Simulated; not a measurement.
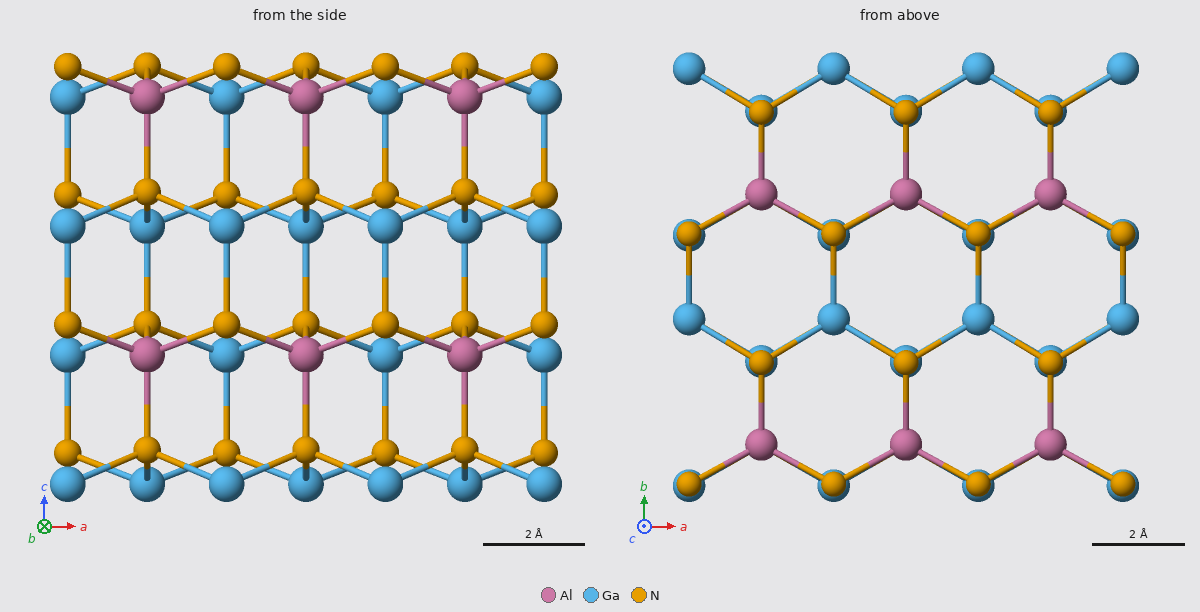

A ball-and-stick picture of a periodic slab, seen from the side and from above. The surface normal points up in side views; the vacuum is left out. 3×2 cells are drawn in the plane, with atoms at the edges repeated.

The cell holds 2 Al, 6 Ga, 8 N.

Q: What do the upper and lower surfaces expose?

A: The top face ends in N, the bottom face in Ga. The faces differ, so the slab can carry a dipole.

Q: What height do the atoms span?

A: About 8 Å from the lowest to the highest atom.

Q: Write the layer sequence, upper face first.

A: Eight planes: N / AlGa / N / Ga / N / AlGa / N / Ga.

The structure was taken from a structure listed in the Materials Project. The crystal was then opened or pressed together across a cut. The program was used for an electronic-structure calculation on it.

At this level of theory the run's own cell isn't at rest (forces up to 2.3 eV/Å), so its distances can differ from those at equilibrium, the more so the softer the solid.

Run time: the r2SCAN single point behind this (16 atoms in its input) took 3.8 min on 2 threads of Intel Xeon at 2.5 GHz (Skylake/Cascade Lake), with a peak memory of 1.3 GiB. The host was shared, and the program was a development build.
